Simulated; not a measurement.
**Nudged elastic band, with input and output: C₂₄S (part 1 of 4)**

System: C₂₄S (slab, 25 atoms in the cell).
Method: DFT PBE+D3(BJ), scalar-relativistic, plane waves, PAW, no spin polarisation.

The structure derives from an entry of the Crystallography Open Database. The input holds or restrains some coordinates. It belongs to a series of runs on one base structure; here: climbing-image band for a hop of S.

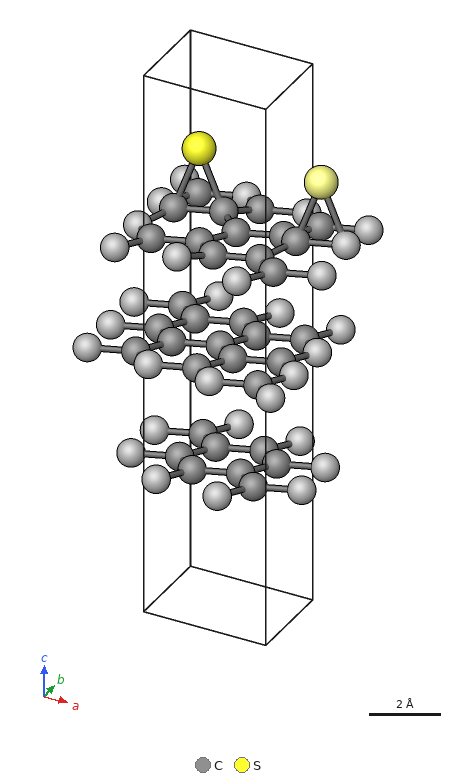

Figure 1. The structure as given in the input (ball-and-stick view of the cell of the calculation, with the vacuum cut short, seen slightly off an axis; neighbours outside the cell are drawn fainter). An atom can appear more than once, as a periodic image.

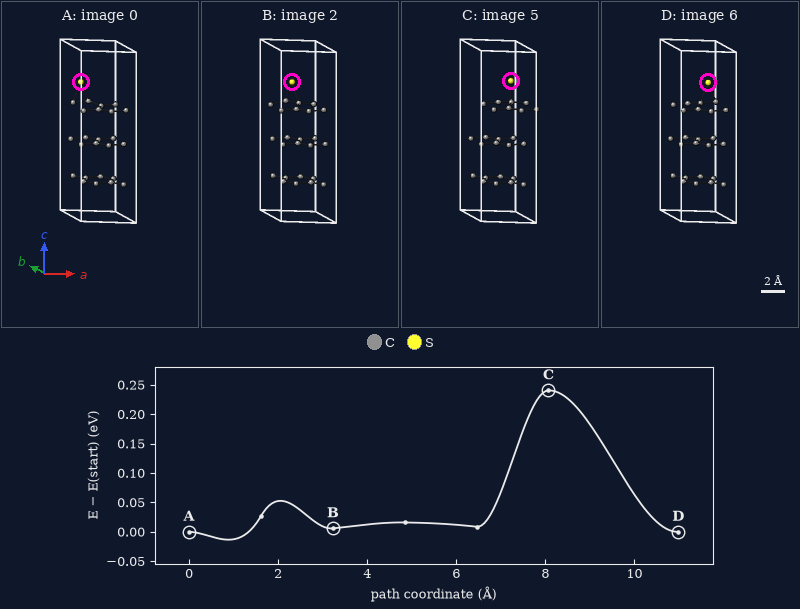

Figure 2. Images of the last band (counted from 0; ball-and-stick, simulation cell, with the vacuum cut short, seen slightly off an axis), with the moving atom and its periodic copies ringed, above the energy along the path; the line is a cubic interpolation that uses the forces. The highest image is number 5, 0.241 eV above the start and 0.241 eV above the end (the climbing image); start and end have the same energy. A further maximum stands at image 1, 0.027 eV from the start, so the path isn't one elementary step. The path is 10.98 Å long, and S25 moves most (2.45 Å). The band converged in 25 iterations.

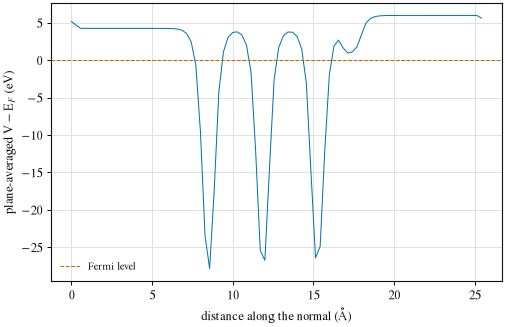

Figure 3. Plane average of the electrostatic potential energy of an electron across the cell, from the Fermi level. The vacuum level lies 5.99 eV above the Fermi level on the upper side and 4.26 eV on the lower.

These pictures come from the run below.

Input
```yaml
crystal:
  lattice:
    - [4.9300990166, 0.0, 0.0]
    - [-2.4650495083, 4.2695909915, 0.0]
    - [0.0, 0.0, 25.6987123416]
  atoms:
    - { symbol: C, position: [0.8333333333, 0.6666666667, 0.3307558716] }
    - { symbol: C, position: [0.8333333333, 0.1666666667, 0.3307558716] }
    - { symbol: C, position: [0.3333333333, 0.6666666667, 0.3307558716] }
    - { symbol: C, position: [0.3333333333, 0.1666666667, 0.3307558716] }
    - { symbol: C, position: [0.6666666667, 0.3333333333, 0.3308185209] }
    - { symbol: C, position: [0.6666666667, 0.8333333333, 0.3308185209] }
    - { symbol: C, position: [0.1666666667, 0.3333333333, 0.3308185209] }
    - { symbol: C, position: [0.1666666667, 0.8333333333, 0.3308185209] }
    - { symbol: C, position: [0.1150309141, 0.8012478348, 0.461741204] }
    - { symbol: C, position: [0.1150292661, 0.3011642241, 0.4617418638] }
    - { symbol: C, position: [0.6151320042, 0.8012571101, 0.4617029582] }
    - { symbol: C, position: [0.6150544499, 0.3012170472, 0.4616671741] }
    - { symbol: C, position: [-0.0516520587, 0.467868105, 0.4618089356] }
    - { symbol: C, position: [-0.0515636196, -0.0320867215, 0.4616917487] }
    - { symbol: C, position: [0.4484808912, 0.4679078702, 0.4617462385] }
    - { symbol: C, position: [0.4484819702, -0.032038021, 0.4617447964] }
    - { symbol: C, position: [0.5583299997, 0.0252285311, 0.5921952986] }
    - { symbol: C, position: [0.558321728, 0.5186464003, 0.5922012421] }
    - { symbol: C, position: [0.0537691947, 0.0196786675, 0.5919614023] }
    - { symbol: C, position: [0.0487677024, 0.5171208942, 0.6010010568] }
    - { symbol: C, position: [0.3924305624, 0.6889612558, 0.6010233351] }
    - { symbol: C, position: [0.3874992409, 0.1865383339, 0.5919816155] }
    - { symbol: C, position: [0.8829855856, 0.6874641195, 0.59215678] }
    - { symbol: C, position: [0.8829938164, 0.1810615619, 0.5921434905] }
    - { symbol: S, position: [0.2223295435, 0.6039843885, 0.67057765] }
basis:
  ecutwfc: 420
kpoints:
  mp_grid: { grid: [6, 6, 1] }
hamiltonian:
  xc: pbe
  dispersion: d3bj
scf:
  occupations: { method: gaussian, width: 0.05 }
output:
  forces: true
efield:
  axis: 3
  dipole_correction: true
  ramp_width: 0.04
neb:
  images: 5
  f_tol: 0.05
  max_iterations: 50
  order_check: false
  constraints: [{ sites: [0, 1, 2, 3, 4, 5, 6, 7] }]
  final_atoms:
    - { symbol: C, position: [0.8333333333, 0.6666666667, 0.3307558716] }
    - { symbol: C, position: [0.8333333333, 0.1666666667, 0.3307558716] }
    - { symbol: C, position: [0.3333333333, 0.6666666667, 0.3307558716] }
    - { symbol: C, position: [0.3333333333, 0.1666666667, 0.3307558716] }
    - { symbol: C, position: [0.6666666667, 0.3333333333, 0.3308185209] }
    - { symbol: C, position: [0.6666666667, 0.8333333333, 0.3308185209] }
    - { symbol: C, position: [0.1666666667, 0.3333333333, 0.3308185209] }
    - { symbol: C, position: [0.1666666667, 0.8333333333, 0.3308185209] }
    - { symbol: C, position: [0.1141655644, 0.806675406, 0.4619705347] }
    - { symbol: C, position: [0.114092985, 0.3066391508, 0.461938143] }
    - { symbol: C, position: [0.6140717754, 0.8066698558, 0.4620118048] }
    - { symbol: C, position: [0.6140717824, 0.3065871281, 0.4620118711] }
    - { symbol: C, position: [-0.0524853784, 0.4733248584, 0.462013609] }
    - { symbol: C, position: [-0.0524854208, -0.026624739, 0.4620135983] }
    - { symbol: C, position: [0.4473885389, 0.4732870751, 0.4620772867] }
    - { symbol: C, position: [0.4474691534, -0.026672596, 0.4619629862] }
    - { symbol: C, position: [0.5528047637, 0.0260137748, 0.5924780734] }
    - { symbol: C, position: [0.5480025907, 0.5236133122, 0.6015583504] }
    - { symbol: C, position: [0.057484994, 0.0317174977, 0.5926969088] }
    - { symbol: C, position: [0.0574882966, 0.5249953088, 0.5926940403] }
    - { symbol: C, position: [0.3821453431, 0.6938412688, 0.5926782638] }
    - { symbol: C, position: [0.3821439778, 0.1875250348, 0.592681601] }
    - { symbol: C, position: [0.8917589858, 0.6954921098, 0.6015310644] }
    - { symbol: C, position: [0.886504654, 0.1928671398, 0.5924866213] }
    - { symbol: S, position: [0.7218228541, 0.6105202151, 0.6710782335] }
```

Launched with:
```bash
dft run input.yaml --threads 4 --pin off --max-ram 10240MiB --backend cpu --events-out ev --progress --plain --runs-dir out
```

The program's output
```
Warning: neb: disabling space-group detection — the band's intermediate images generally break the endpoint symmetry, so no spatial operation reduces the k-mesh or symmetrises the density, except that a semilocal band can use its path's symmetry ahead of convergence; time reversal is kept, so that k and −k are solved as one point where they differ and the mesh holds both, and exact exchange and, on two spinor components, a DFT+U term hold to it where the run has them: on two components no moment then forms, and a state that bears one, which a typed moment (crystal.atoms[].spin; refused beside efield: under a hybrid functional) reaches, can lie lower, under hf by electronvolts; crystal.symmetry.detect: false (a key that needs symmetry detection or time reversal refuses this as the deck is read) with time_reversal: false beside it drops time reversal too
Engine: dft, x86_64-unknown-linux-gnu
Pseudopotentials: kind: paw
Pseudopotential: C, paw, valence charge 4, recommended cutoff 420 eV (normal), C.paw
Pseudopotential: S, paw, valence charge 6, recommended cutoff 420 eV (normal), S.paw
Functional definition: PBE
  parameter kappa = 0.804
  parameter beta = 0.06672455060314922
  exchange = pbe_x(kappa = kappa, mu = beta*pi^2/3)
  correlation = pbe_c(beta = beta)
parallel-image band execution: 4 concurrent image workers
NEB image 0
Crystal: 25 atoms, lattice volume = 540.945 Å³
Basis set: ecut = 420 eV, 10543 PW (Γ), exchange–correlation on 72×72×360 points (8 copies of the dense FFT grid, shifted against one another)
Bands: 76, of which v1, the nominal top of the filled ones, is band 51 counted from 1 (50 counted from 0)
Symmetry: 1 space group operations
k-points: 20 of 36 (time reversal used)
Non-local potential: C, projectors of the file, l = 0: 2, l = 1: 2, l = 2: 1
Non-local potential: S, projectors of the file, l = 0: 2, l = 1: 2, l = 2: 2
PAW form: soft (Blöchl's): semilocal exchange-correlation on the pseudo side does not see the compensation charge
PAW one-centre angular grid: C, 110 points (default); XC on 64 Gauss nodes
PAW one-centre angular grid: S, 110 points (default); XC on 64 Gauss nodes
Initial density: superposition of atomic densities (neutral atoms: chi_scale 0, normalization atom), corrected by the library's trained network
Initial wavefunctions: pseudopotential atomic-orbital guess
Functional: x = pbe(κ = 0.804, μ = 0.2195149727645171), c = pbe(β = 0.06672455060314922)
SCF iter   1: F=—  HF=-6925.337435 eV  |F-HF|=—  |Δ(HF+E_count)|=         —  Δρ=3.67e-3  dr2=3.83e-1  ethr=1.77e-3  p=-0.178 e·Å  D=-5.97e-2 V/Å  ΔV_dip=1.53 eV  dr2_dipole=1.39e-1  V_vac-E_F(+/−)=5.92/4.38 eV  ⟨swp⟩=13.1  Hψ=10912  notcnv=0  defer=210
efield: sawtooth ramp at fractional position 0.9809 (set: `efield.ramp_position`, or a place that a band, a saddle search or an elastic batch's reference lends), width 0.0400; the density the first Hamiltonian is built on has a dipole p = -0.178 e·Å; the dipole correction subtracts the counter field D = -5.97e-2 V/Å, which shifts the + side's vacuum level by +1.53 eV against the − side's; the planar-averaged density in the ramp window peaks in size at 2.2e-5 e/Å³
preconditioner: auto → LDOS  [insulator: Δε(μ)=0.077 eV  Ē_g=14.695 eV  σ=0.050 eV  W_gap=0.72  n_scr=82 (ndim 8)  ℏωp=16.1 eV  f_vac=0.553  D(μ)=1.39/eV (n_scr^D=4)  ε∞_Penn≈2.2  β→1.0]
SCF iter   2: F=—  HF=-6925.307334 eV  |F-HF|=—  |Δ(HF+E_count)|=   3.01e-2  Δρ=2.77e-3  dr2=9.44e-2  ethr=3.76e-4  p=-0.085 e·Å  D=-2.84e-2 V/Å  ΔV_dip=0.73 eV  dr2_dipole=1.84e-2  V_vac-E_F(+/−)=4.97/4.24 eV  ⟨swp⟩=3.0  Hψ=2696  notcnv=0  defer=378
SCF iter   3: F=—  HF=-6925.287384 eV  |F-HF|=—  |Δ(HF+E_count)|=   2.00e-2  Δρ=9.95e-4  dr2=1.35e-2  ethr=9.26e-5  p=-0.097 e·Å  D=-3.26e-2 V/Å  ΔV_dip=0.84 eV  dr2_dipole=2.27e-6  V_vac-E_F(+/−)=5.12/4.28 eV  ⟨swp⟩=2.0  Hψ=2212  notcnv=0  defer=378
SCF iter   4: F=—  HF=-6925.285046 eV  |F-HF|=—  |Δ(HF+E_count)|=   2.34e-3  Δρ=3.03e-4  dr2=3.28e-3  ethr=1.32e-5  p=-0.101 e·Å  D=-3.36e-2 V/Å  ΔV_dip=0.86 eV  dr2_dipole=6.60e-4  V_vac-E_F(+/−)=5.16/4.29 eV  ⟨swp⟩=2.0  Hψ=1982  notcnv=0  defer=378
SCF iter   5: F=—  HF=-6925.284835 eV  |F-HF|=—  |Δ(HF+E_count)|=   2.11e-4  Δρ=1.24e-4  dr2=3.48e-4  ethr=3.21e-6  p=-0.101 e·Å  D=-3.39e-2 V/Å  ΔV_dip=0.87 eV  dr2_dipole=1.01e-4  V_vac-E_F(+/−)=5.14/4.27 eV  ⟨swp⟩=2.0  Hψ=1194  notcnv=0  defer=377
SCF iter   6: F=—  HF=-6925.284866 eV  |F-HF|=—  |Δ(HF+E_count)|=   3.10e-5  Δρ=4.91e-5  dr2=4.59e-5  ethr=3.41e-7  p=-0.101 e·Å  D=-3.38e-2 V/Å  ΔV_dip=0.87 eV  dr2_dipole=1.04e-5  V_vac-E_F(+/−)=5.14/4.27 eV  ⟨swp⟩=2.0  Hψ=1601  notcnv=0  defer=377
SCF iter   7: F=—  HF=-6925.284686 eV  |F-HF|=—  |Δ(HF+E_count)|=   1.80e-4  Δρ=1.65e-5  dr2=7.34e-6  ethr=4.50e-8  p=-0.102 e·Å  D=-3.41e-2 V/Å  ΔV_dip=0.88 eV  dr2_dipole=3.69e-6  V_vac-E_F(+/−)=5.14/4.27 eV  ⟨swp⟩=2.0  Hψ=2254  notcnv=0  defer=377
SCF iter   8: F=—  HF=-6925.284687 eV  |F-HF|=—  |Δ(HF+E_count)|=   7.60e-7  Δρ=4.88e-6  dr2=4.84e-7  ethr=7.20e-9  p=-0.102 e·Å  D=-3.40e-2 V/Å  ΔV_dip=0.87 eV  dr2_dipole=2.09e-7  V_vac-E_F(+/−)=5.14/4.27 eV  ⟨swp⟩=1.5  Hψ=1280  notcnv=0  defer=377
SCF iter   9: F=-6925.284687 eV  HF=-6925.284687 eV  |F-HF|=4.23e-8  |Δ(HF+E_count)|=   3.68e-7  Δρ=1.36e-6  dr2=1.19e-8  ethr=9.80e-11  p=-0.102 e·Å  D=-3.40e-2 V/Å  ΔV_dip=0.87 eV  dr2_dipole=1.42e-10  V_vac-E_F(+/−)=5.14/4.27 eV  ⟨swp⟩=5.0  Hψ=5315  notcnv=0
SCF 1 converged in 9 iterations: F = -6925.284687 eV  dr2 = 1.19e-8
  greatest PAW one-centre occupation: 0.874 electrons in one spin orbital (limit 2), on the S atom at site 24 (counted from 0), in its partial waves of l = 0
NSCF: frozen V_eff on 20 k-points
NEB image 6
SCF iter   1: F=—  HF=-6925.336791 eV  |F-HF|=—  |Δ(HF+E_count)|=         —  Δρ=3.66e-3  dr2=3.80e-1  ethr=1.77e-3  p=-0.178 e·Å  D=-5.97e-2 V/Å  ΔV_dip=1.53 eV  dr2_dipole=1.39e-1  V_vac-E_F(+/−)=5.91/4.38 eV  ⟨swp⟩=13.2  Hψ=10845  notcnv=0  defer=213
efield: sawtooth ramp at fractional position 0.9809 (set: `efield.ramp_position`, or a place that a band, a saddle search or an elastic batch's reference lends), width 0.0400; the density the first Hamiltonian is built on has a dipole p = -0.178 e·Å; the dipole correction subtracts the counter field D = -5.97e-2 V/Å, which shifts the + side's vacuum level by +1.53 eV against the − side's; the planar-averaged density in the ramp window peaks in size at 2.2e-5 e/Å³
preconditioner: auto → LDOS  [insulator: Δε(μ)=0.075 eV  Ē_g=14.695 eV  σ=0.050 eV  W_gap=0.71  n_scr=82 (ndim 8)  ℏωp=16.1 eV  f_vac=0.553  D(μ)=1.43/eV (n_scr^D=4)  ε∞_Penn≈2.2  β→1.0]
SCF iter   2: F=—  HF=-6925.307130 eV  |F-HF|=—  |Δ(HF+E_count)|=   2.97e-2  Δρ=2.76e-3  dr2=9.32e-2  ethr=3.73e-4  p=-0.085 e·Å  D=-2.86e-2 V/Å  ΔV_dip=0.73 eV  dr2_dipole=1.79e-2  V_vac-E_F(+/−)=4.97/4.24 eV  ⟨swp⟩=3.0  Hψ=2701  notcnv=0  defer=378
SCF iter   3: F=—  HF=-6925.287447 eV  |F-HF|=—  |Δ(HF+E_count)|=   1.97e-2  Δρ=9.99e-4  dr2=1.40e-2  ethr=9.13e-5  p=-0.097 e·Å  D=-3.25e-2 V/Å  ΔV_dip=0.84 eV  dr2_dipole=4.24e-9  V_vac-E_F(+/−)=5.11/4.28 eV  ⟨swp⟩=2.0  Hψ=2227  notcnv=0  defer=378
SCF iter   4: F=—  HF=-6925.285062 eV  |F-HF|=—  |Δ(HF+E_count)|=   2.38e-3  Δρ=3.03e-4  dr2=3.37e-3  ethr=1.37e-5  p=-0.100 e·Å  D=-3.36e-2 V/Å  ΔV_dip=0.86 eV  dr2_dipole=6.75e-4  V_vac-E_F(+/−)=5.15/4.29 eV  ⟨swp⟩=2.0  Hψ=1964  notcnv=0  defer=378
SCF iter   5: F=—  HF=-6925.284848 eV  |F-HF|=—  |Δ(HF+E_count)|=   2.14e-4  Δρ=1.25e-4  dr2=3.59e-4  ethr=3.31e-6  p=-0.101 e·Å  D=-3.38e-2 V/Å  ΔV_dip=0.87 eV  dr2_dipole=1.04e-4  V_vac-E_F(+/−)=5.14/4.27 eV  ⟨swp⟩=1.9  Hψ=1195  notcnv=0  defer=377
SCF iter   6: F=—  HF=-6925.284877 eV  |F-HF|=—  |Δ(HF+E_count)|=   2.83e-5  Δρ=5.13e-5  dr2=5.11e-5  ethr=3.52e-7  p=-0.101 e·Å  D=-3.38e-2 V/Å  ΔV_dip=0.87 eV  dr2_dipole=1.30e-5  V_vac-E_F(+/−)=5.14/4.27 eV  ⟨swp⟩=2.0  Hψ=1612  notcnv=0  defer=377
SCF iter   7: F=—  HF=-6925.284722 eV  |F-HF|=—  |Δ(HF+E_count)|=   1.54e-4  Δρ=1.68e-5  dr2=7.07e-6  ethr=5.01e-8  p=-0.102 e·Å  D=-3.40e-2 V/Å  ΔV_dip=0.87 eV  dr2_dipole=3.56e-6  V_vac-E_F(+/−)=5.14/4.27 eV  ⟨swp⟩=2.0  Hψ=2234  notcnv=0  defer=377
SCF iter   8: F=—  HF=-6925.284723 eV  |F-HF|=—  |Δ(HF+E_count)|=   7.47e-7  Δρ=4.95e-6  dr2=4.55e-7  ethr=6.93e-9  p=-0.102 e·Å  D=-3.40e-2 V/Å  ΔV_dip=0.87 eV  dr2_dipole=2.00e-7  V_vac-E_F(+/−)=5.14/4.27 eV  ⟨swp⟩=1.8  Hψ=1434  notcnv=0  defer=377
SCF iter   9: F=-6925.284723 eV  HF=-6925.284723 eV  |F-HF|=4.36e-8  |Δ(HF+E_count)|=   3.72e-7  Δρ=1.37e-6  dr2=1.16e-8  ethr=9.80e-11  p=-0.101 e·Å  D=-3.39e-2 V/Å  ΔV_dip=0.87 eV  dr2_dipole=9.70e-11  V_vac-E_F(+/−)=5.14/4.27 eV  ⟨swp⟩=5.0  Hψ=5306  notcnv=0
SCF 2 converged in 9 iterations: F = -6925.284723 eV  dr2 = 1.16e-8
[... from here on the iterations of each SCF are left out, up to the last one ...]
NSCF: frozen V_eff on 20 k-points
NEB end point (image 0): max|allowed force component| = 1.540e-2 eV/Å (the criterion of neb.relax_end_points is 1.000e-2)
NEB end point (image 6): max|allowed force component| = 9.902e-3 eV/Å (the criterion of neb.relax_end_points is 1.000e-2)
NEB image 1
efield: sawtooth ramp at fractional position 0.9809 (set: `efield.ramp_position`, or a place that a band, a saddle search or an elastic batch's reference lends), width 0.0400; the density the first Hamiltonian is built on has a dipole p = -0.182 e·Å; the dipole correction subtracts the counter field D = -6.09e-2 V/Å, which shifts the + side's vacuum level by +1.57 eV against the − side's; the planar-averaged density in the ramp window peaks in size at 2.1e-5 e/Å³
preconditioner: auto → LDOS  [insulator: Δε(μ)=0.126 eV  Ē_g=14.675 eV  σ=0.050 eV  W_gap=0.92  n_scr=82 (ndim 8)  ℏωp=16.1 eV  f_vac=0.554  D(μ)=0.52/eV (n_scr^D=2)  ε∞_Penn≈2.2  β→1.0]
SCF 3 converged in 10 iterations: F = -6925.002519 eV  dr2 = 1.98e-8
NEB image 2
efield: sawtooth ramp at fractional position 0.9809 (set: `efield.ramp_position`, or a place that a band, a saddle search or an elastic batch's reference lends), width 0.0400; the density the first Hamiltonian is built on has a dipole p = -0.176 e·Å; the dipole correction subtracts the counter field D = -5.89e-2 V/Å, which shifts the + side's vacuum level by +1.51 eV against the − side's; the planar-averaged density in the ramp window peaks in size at 1.9e-5 e/Å³
preconditioner: auto → LDOS  [insulator: Δε(μ)=0.123 eV  Ē_g=14.652 eV  σ=0.050 eV  W_gap=0.92  n_scr=82 (ndim 8)  ℏωp=16.1 eV  f_vac=0.553  D(μ)=0.56/eV (n_scr^D=2)  ε∞_Penn≈2.2  β→1.0]
SCF 4 converged in 9 iterations: F = -6924.792541 eV  dr2 = 2.12e-8
NEB image 3
efield: sawtooth ramp at fractional position 0.9809 (set: `efield.ramp_position`, or a place that a band, a saddle search or an elastic batch's reference lends), width 0.0400; the density the first Hamiltonian is built on has a dipole p = -0.161 e·Å; the dipole correction subtracts the counter field D = -5.40e-2 V/Å, which shifts the + side's vacuum level by +1.39 eV against the − side's; the planar-averaged density in the ramp window peaks in size at 1.9e-5 e/Å³
preconditioner: auto → LDOS  [insulator: Δε(μ)=0.086 eV  Ē_g=14.647 eV  σ=0.050 eV  W_gap=0.78  n_scr=82 (ndim 8)  ℏωp=16.1 eV  f_vac=0.553  D(μ)=1.24/eV (n_scr^D=4)  ε∞_Penn≈2.2  β→1.0]
SCF 5 converged in 8 iterations: F = -6924.855201 eV  dr2 = 1.99e-8
```

Timing: the PBE+D3(BJ) path search behind this (25 atoms in its input) took 26 min of wall time on 4 threads of Intel Xeon 6975P-C (Granite Rapids), with a peak memory of 4 GiB. The host was shared with other jobs. The program was a development build.
